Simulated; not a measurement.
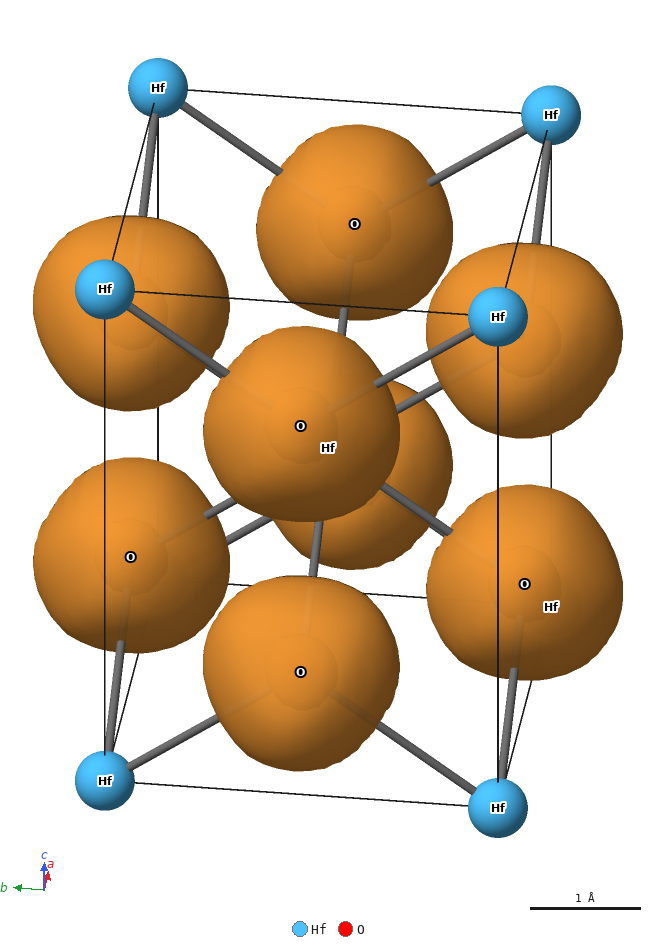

*HfO2. Isosurface of the ELF at 0.65 (orange), seen at an oblique angle. Only the valence region is drawn (cores and ρ < 0.01 e/Å³ removed). Sticks mark near contacts.*

Space group I4/mmm; changed on purpose from its base cell (zz strain of +2 %, PAW files); computed pressure about −21 GPa in this cell.

Computed with DFT, LDA, PAW with the program's default frozen-core files, scalar-relativistic.

Core electrons are frozen (PAW), and the valence fields are smoothed inside the atomic spheres.

Describe the localisation domains.

Answer. The ELF exceeds this value in four regions wrapped around O (the valence shell of each), counted in one cell of 6 atoms. Any copies at cell faces, edges or corners count once.

Values along some short contacts:
Hf–O (2.23 Å): the ELF peaks at about 0.85 in the valence shell of O, 0.6 Å from its nucleus, and drops to about 0.15 between the two atoms (no localised pair shows between them).

Does the calculation give a band gap?

Answer. It is gapped, with a Kohn–Sham gap of 3.4 eV at the computed k-points (the band edges may lie off the mesh, which would make the gap smaller).

Run time: the run behind this (3 atoms in its input) took 5.8 s of wall time on one thread of Arm Neoverse V1, with a peak memory of 0.4 GiB. The command was `dft run input.yaml --threads 1 --pin off --max-ram 4096MiB --backend cpu --events-out ev --progress --plain --runs-dir out`. The host was shared, and the program was a development build.
